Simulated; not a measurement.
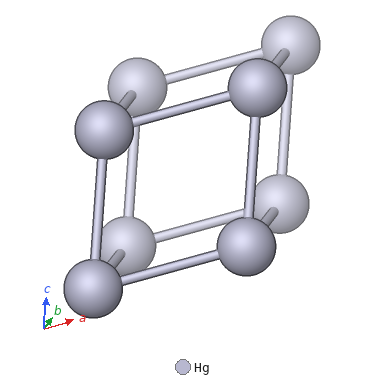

System: Hg, space group R-3m (No. 166). The picture shows the cell.

Structure:
```xyz
1
Lattice="1.7300 0.9988 2.2340 -1.7300 0.9988 2.2340 0.0000 -1.9976 2.2340" Properties=species:S:1:pos:R:3 pbc="T T T"
Hg    0.0000    0.0000    0.0000
```

How it was computed, with an electronic-structure code: deformation of a crystal at fixed volume, lengths along the axis scaled against those across it, fractional coordinates fixed, by plane-wave density functional theory with PAW datasets, free energies less that of the undisturbed cell; scalar-relativistic. Level: PBEsol, no spin polarisation.

```tsv
setting	value
wave cutoff	420 eV
k mesh	21×21×21
occupations	Gaussian
smearing width	0.15 eV
k shift	(0, 0, 0) (mesh steps)
start	as given
path	axial
axis direction	(0, 0, 1) (Cartesian unit vector)
```

What does the calculation give for the energy change against relative axial ratio? The relative axial ratio takes the values 0.80, 0.85, 0.92, 0.96, 1.00, 1.05, 1.10, 1.20.

The energy change is 20.16 meV/atom at relative axial ratio 0.80 and 15.13 meV/atom at 1.20; the lowest computed point is at relative axial ratio 0.96 (−0.77 meV/atom), in a single well.

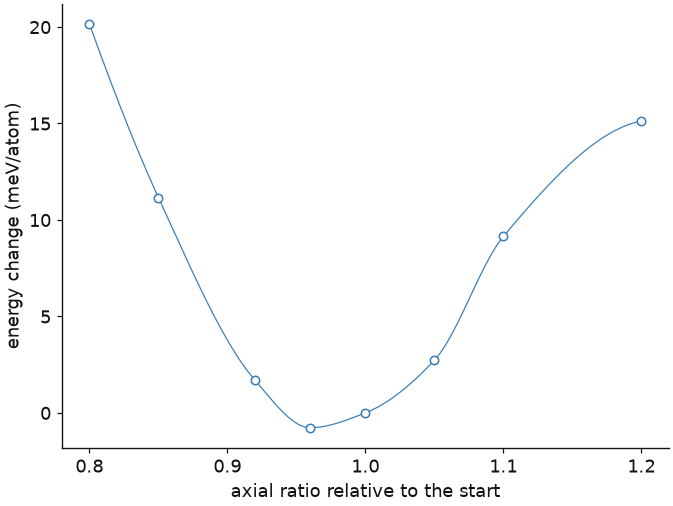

Limits of the calculation: reference crystal is not relaxed; the atomic fractions, and in a volume scan the shape, are frozen while scaling, which makes layered, chain and framework solids too stiff.

Cost: 8 of the runs behind this (PBEsol single point) took 10 to 11 s of wall time each (median 11 s), on one thread (processor not recorded). Launch command: `dft run input.yaml --threads 1 --pin off --max-ram 1228MiB --backend cpu --events-out ev --progress --plain --runs-dir out`. The program was a development build.
